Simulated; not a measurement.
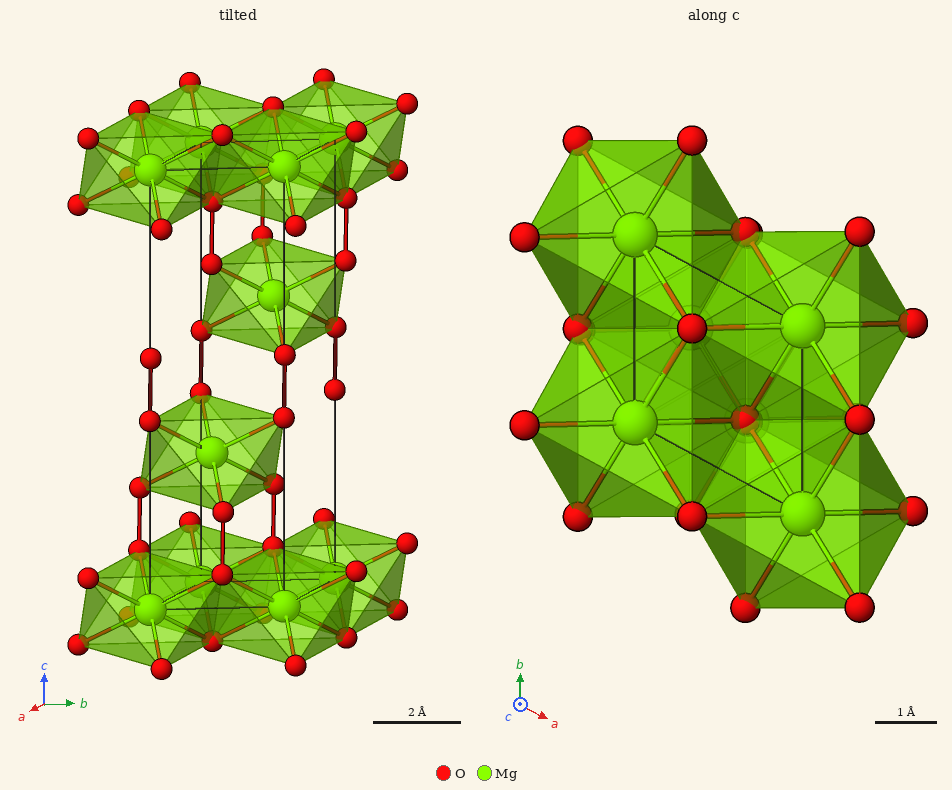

The image is a polyhedral drawing of a crystal, viewed slightly off an axis and along the c axis. The frame is the drawn cell (a repeat of the simulation cell); atoms at its boundary are shown with their periodic copies. A few atoms beyond the faces are included.

MgO2, a = 3.16 Å, b = 3.11 Å, c = 10.39 Å, α = 90.00°, β = 90.00°, γ = 118.55°.

Results below were computed with DFT, HSE06, plane waves, PAW; the settings were plane-wave cutoff 420 eV, k-points about 0.40 Å⁻¹ apart, no spin polarisation.

### Metal or not?

An insulator at this level, with a gap of 4.65 eV, direct.

### Which way would the volume go on relaxing?

The computed pressure is -1.4 GPa (stretched: it would shrink). The stress isn't hydrostatic: its largest component is 5.9 GPa in size.

Its origin is a structure listed in the Materials Project. The cell was then strained or its atoms displaced on purpose. The program was used for an electronic-structure calculation on it.

At this level of theory the cell isn't at rest (forces up to 0.8 eV/Å), so its distances can differ from those at equilibrium, the more so the softer the solid.

The HSE06 single point behind this (3 atoms in its input) needed 40 s of wall time on 4 threads of Arm Neoverse V1, with a peak memory of 1.4 GiB. Launch command: `dft run input.yaml --threads 4 --pin off --max-ram 4608MiB --backend cpu --events-out ev --progress --plain --runs-dir out`. The host was shared with other jobs. The program was a development build.
